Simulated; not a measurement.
```yaml
crystal:
  lattice:
    - [2.97100, 0.00000, 0.00000]
    - [0.00000, 2.97100, 0.00000]
    - [0.00000, 0.00000, 3.82500]
  atoms:
    - { symbol: Hg, position: [0.00000, 0.00000, 0.00000] }
    - { symbol: Pt, position: [0.50000, 0.50000, 0.50000] }
```

Space group P4/mmm; the calculation finds a residual pressure of about 12 GPa at this fixed cell.

Theory: DFT PBE, scalar-relativistic, plane waves, PAW.

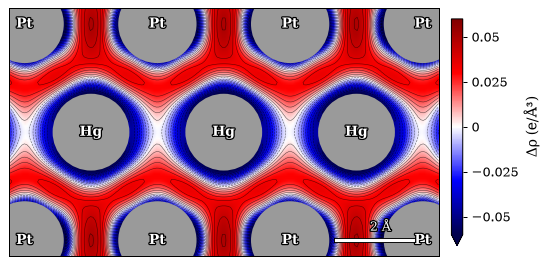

HgPt. Deformation density (self-consistent density less superposed neutral spherical atoms): a map on the (011̄) plane of the conventional cell, with grey discs over the atomic cores. Cores are masked to 0.9 Å (Hg) and 0.9 Å (Pt).

In a PAW calculation such maps are meaningful between the atoms, not at the nuclei.

What does the deformation density say about the bonding?

Hg–Pt (2.84 Å): Δρ is +0.03 e/Å³ at the midpoint. Hg–Hg (2.97 Å): Δρ is about zero at the midpoint. Pt–Pt (2.97 Å): Δρ is +0.05 e/Å³ at the midpoint. Over the whole cell, outside the masked cores, the largest gain, 0.05 e/Å³, lies 1.5 Å from a platinum nucleus, and the largest loss lies at the edge of the masked core of Hg. In all about 0.22 e an atom is rearranged against the free atoms. Bader charges: Hg +0.25 and Pt −0.25 e. Among metals such charges hang on how the charge between the atoms is shared out.

Does the calculation give a gap?

It is a metal at this level of theory.

The run took 25 s on 1 thread of Arm Neoverse N1, with other jobs on the host, peak memory 0.38 GiB.
